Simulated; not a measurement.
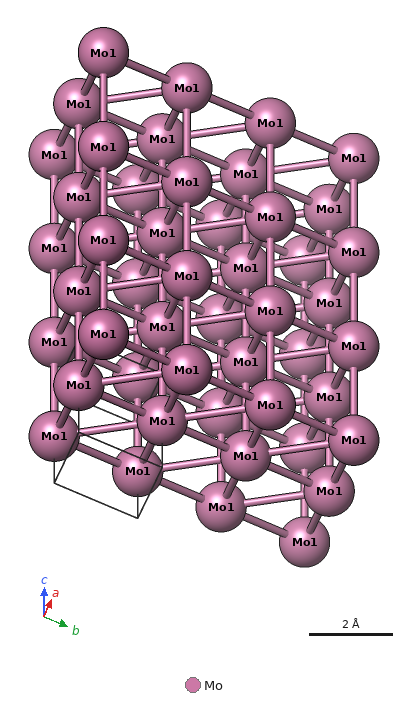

Figure 1. The structure (ball-and-stick view of the cell of the calculation, repeated 2 × 3 × 4, seen at an oblique angle; atoms are numbered from 1 in the order of the input). Near neighbours in the crystal (not all of them lie inside the picture): Mo has 8 Mo at 2.56 to 2.74 Å.

# What a change does: single-point calculation on Mo

System: Mo (P6/mmm, 1 atom in the cell).
Method of the first run: DFT PBEsol, scalar-relativistic, plane waves, PAW, no spin polarisation.

The structure derives from a Materials Project entry. Text and figures count atoms from 1; the logs count them from 0 in places.

The input, the first run:
```yaml
crystal:
  lattice:
    - [2.7355103972, 0.0, 0.0]
    - [-1.3677551986, 2.3690214963, 0.0]
    - [0.0, 0.0, 2.5551807]
  atoms:
    - { symbol: Mo, position: [0.0, 0.0, 0.5] }
basis:
  ecutwfc: 420
kpoints:
  mp_grid: { grid: [18, 18, 18] }
hamiltonian:
  xc: pbesol
scf:
  occupations: { method: gaussian, width: 0.15 }
output:
  forces: true
  stress: true
  eigenvalues: true
```

Command:
```bash
dft run input.yaml --threads 1 --pin off --max-ram 2560MiB --backend cpu --events-out ev --progress --plain --runs-dir out
```

Hardware: 1 thread of Arm Neoverse V1, 24 GiB of memory available, shared host.

Output, shortened to warnings, some set-up lines, iterations and results (the first run):
```
Basis set: ecut = 420 eV, 327 PW (Γ), exchange–correlation on 40×40×36 points (8 copies of the dense FFT grid, shifted against one another)
Symmetry: 24 space group operations
k-points: 370 of 5832
Initial density: superposition of atomic densities (neutral atoms: chi_scale 0, normalization atom), corrected by the library's trained network
[...]
SCF iter   1: F=—  HF=-4896.562907 eV  |F-HF|=—  |Δ(HF+E_count)|=         —  Δρ=8.65e-3  dr2=9.27e-3  ethr=1.77e-3  ⟨swp⟩=5.0  Hψ=22724  notcnv=0
SCF iter   2: F=—  HF=-4896.559891 eV  |F-HF|=—  |Δ(HF+E_count)|=   3.02e-3  Δρ=4.23e-3  dr2=2.25e-3  ethr=6.62e-5  ⟨swp⟩=1.4  Hψ=7452  notcnv=0
SCF iter   3: F=—  HF=-4896.559073 eV  |F-HF|=—  |Δ(HF+E_count)|=   8.18e-4  Δρ=4.99e-4  dr2=2.60e-5  ethr=1.60e-5  ⟨swp⟩=2.9  Hψ=6461  notcnv=0
SCF iter   4: F=—  HF=-4896.559070 eV  |F-HF|=—  |Δ(HF+E_count)|=   2.67e-6  Δρ=1.34e-4  dr2=2.75e-6  ethr=1.86e-7  ⟨swp⟩=2.1  Hψ=6399  notcnv=0
SCF iter   5: F=-4896.559069 eV  HF=-4896.559069 eV  |F-HF|=7.72e-9  |Δ(HF+E_count)|=   4.11e-7  Δρ=2.64e-5  dr2=6.12e-8  ethr=1.96e-8  ⟨swp⟩=2.6  Hψ=6125  notcnv=0
SCF iter   6: F=-4896.559069 eV  HF=-4896.559069 eV  |F-HF|=1.09e-10  |Δ(HF+E_count)|=   9.99e-9  Δρ=2.30e-6  dr2=2.40e-10  ethr=4.37e-10  ⟨swp⟩=2.4  Hψ=15005  notcnv=0
SCF 1 converged in 6 iterations: F = -4896.559069 eV  dr2 = 2.40e-10
SCF converged after 6 iterations
Free energy (F): -4896.559069 eV
Harris-Foulkes:  -4896.559069 eV  (|F-HF|=1.09e-10)
Internal energy: -4896.549354 eV  (E = F + TS)
E sigma→0 (E₀):  -4896.554212 eV
Entropy (-TS):   -0.009715 eV (-9.715 meV/atom)
Fermi energy:    19.450131 eV
--- Per-component energies (eV) ---
  E_band       = -73.388403
  E_kinetic    = 441.688360
  E_local      = -861.680400  (includes V_loc(G=0)·N_el)
  E_nonlocal   = 146.304393
  E_hartree    = 287.057110
  E_xc         = -181.938710
  E_vxc        = -227.873817  (∫ρ·V_xc dr)
  E_paw        = -3144.378779  (= ΣΔE_a)
  E_vpaw       = -145.941502  (= ΣTr[D̂ρ^β])
  E_aug_tail   = 0.000038  (compensation charges beyond the density's cutoff)
  E_ewald      = -1583.810666
  E_core_change = 0.209299  (= ΣΔE_core)
  E_smearing   = -0.009715  (= −TS)
  E_closure    = 0.000000  (closes the sum)
  Σ components = -4896.559069   (vs F -4896.559069, Δ=0.00e0)
--- Forces (eV/Å), atoms counted from 1 ---
  atom   1  Mo    -0.00000000     0.00000000     0.00000000
  max |Σ_I F_I| component: 6.57e-32 eV/Å
--- Stress (GPa, compression-positive) ---
       -1.355956       0.000000      -0.000000
       -0.000000      -1.355956       0.000000
       -0.000000       0.000000      -8.516840
  P = ⅓ Tr σ = -3.7429 GPa (-37.429 kbar)
```

The second run used a changed input.

The two runs side by side:

```csv
quantity,the first run,the second run
outcome,converged,converged
free energy per atom (eV),−4896.5591,−4896.5544
"energy per atom, smearing taken to zero (eV)",−4896.5542,−4896.5487
gap on the mesh (eV),0.00,0.00
pressure (GPa),−3.74,−4.12
largest force (eV/Å),0.000,0.000
SCF iterations,6,6
irreducible k-points,370,671
plane waves at Γ,327,327
wall time (shared host),4.2 s,7.4 s
```

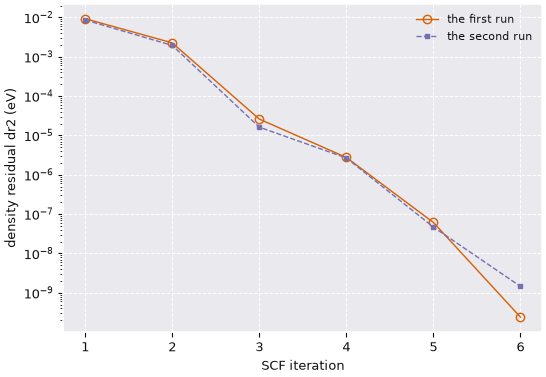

Figure 2. Convergence of the two runs: density residual dr2 against the SCF iteration. The first run takes 6 iterations in all, and the second run takes 6.

Which change of the input explains these differences?

The change (lines with − go, lines with + come):
```diff
-  mp_grid: { grid: [18, 18, 18] }
+  mp_grid: { grid: [24, 24, 20] }
```

The free energy of the second run is 4.7 meV per atom higher, which measures how much it depends on this numerical setting. The pressure goes from −3.74 to −4.12 GPa. The number of SCF iterations is the same. The irreducible k-points go from 370 to 671. On the same kind of shared host the second run took about 1.8 times as long.

Output, shortened to warnings, some set-up lines, iterations and results (the second run):
```
Basis set: ecut = 420 eV, 327 PW (Γ), exchange–correlation on 40×40×36 points (8 copies of the dense FFT grid, shifted against one another)
Symmetry: 24 space group operations
k-points: 671 of 11520
Initial density: superposition of atomic densities (neutral atoms: chi_scale 0, normalization atom), corrected by the library's trained network
[...]
SCF iter   1: F=—  HF=-4896.557820 eV  |F-HF|=—  |Δ(HF+E_count)|=         —  Δρ=8.16e-3  dr2=8.58e-3  ethr=1.77e-3  ⟨swp⟩=5.0  Hψ=41197  notcnv=0
SCF iter   2: F=—  HF=-4896.555054 eV  |F-HF|=—  |Δ(HF+E_count)|=   2.77e-3  Δρ=3.83e-3  dr2=1.94e-3  ethr=6.13e-5  ⟨swp⟩=1.4  Hψ=13611  notcnv=0
SCF iter   3: F=—  HF=-4896.554370 eV  |F-HF|=—  |Δ(HF+E_count)|=   6.84e-4  Δρ=4.06e-4  dr2=1.62e-5  ethr=1.39e-5  ⟨swp⟩=2.8  Hψ=11342  notcnv=0
SCF iter   4: F=—  HF=-4896.554373 eV  |F-HF|=—  |Δ(HF+E_count)|=   2.78e-6  Δρ=1.34e-4  dr2=2.67e-6  ethr=1.16e-7  ⟨swp⟩=2.1  Hψ=11997  notcnv=0
SCF iter   5: F=-4896.554373 eV  HF=-4896.554372 eV  |F-HF|=2.11e-8  |Δ(HF+E_count)|=   4.08e-7  Δρ=2.81e-5  dr2=4.68e-8  ethr=1.91e-8  ⟨swp⟩=2.1  Hψ=10574  notcnv=0
SCF iter   6: F=-4896.554373 eV  HF=-4896.554373 eV  |F-HF|=1.34e-9  |Δ(HF+E_count)|=   3.04e-8  Δρ=4.08e-6  dr2=1.45e-9  ethr=3.34e-10  ⟨swp⟩=2.3  Hψ=26274  notcnv=0
SCF 1 converged in 6 iterations: F = -4896.554373 eV  dr2 = 1.45e-9
SCF converged after 6 iterations
Free energy (F): -4896.554373 eV
Harris-Foulkes:  -4896.554373 eV  (|F-HF|=1.34e-9)
Internal energy: -4896.543027 eV  (E = F + TS)
E sigma→0 (E₀):  -4896.548700 eV
Entropy (-TS):   -0.011346 eV (-11.346 meV/atom)
Fermi energy:    19.486073 eV
--- Per-component energies (eV) ---
  E_band       = -73.364020
  E_kinetic    = 441.713386
  E_local      = -861.734433  (includes V_loc(G=0)·N_el)
  E_nonlocal   = 146.321531
  E_hartree    = 287.073277
  E_xc         = -181.930300
  E_vxc        = -227.863228  (∫ρ·V_xc dr)
  E_paw        = -3144.385159  (= ΣΔE_a)
  E_vpaw       = -145.948972  (= ΣTr[D̂ρ^β])
  E_aug_tail   = 0.000038  (compensation charges beyond the density's cutoff)
  E_ewald      = -1583.810666
  E_core_change = 0.209299  (= ΣΔE_core)
  E_smearing   = -0.011346  (= −TS)
  E_closure    = -0.000000  (closes the sum)
  Σ components = -4896.554373   (vs F -4896.554373, Δ=0.00e0)
--- Forces (eV/Å), atoms counted from 1 ---
  atom   1  Mo    -0.00000000     0.00000000     0.00000000
  max |Σ_I F_I| component: 1.97e-31 eV/Å
--- Stress (GPa, compression-positive) ---
       -1.036410       0.000000      -0.000000
       -0.000000      -1.036410      -0.000000
       -0.000000      -0.000000     -10.288160
  P = ⅓ Tr σ = -4.1203 GPa (-41.203 kbar)
```
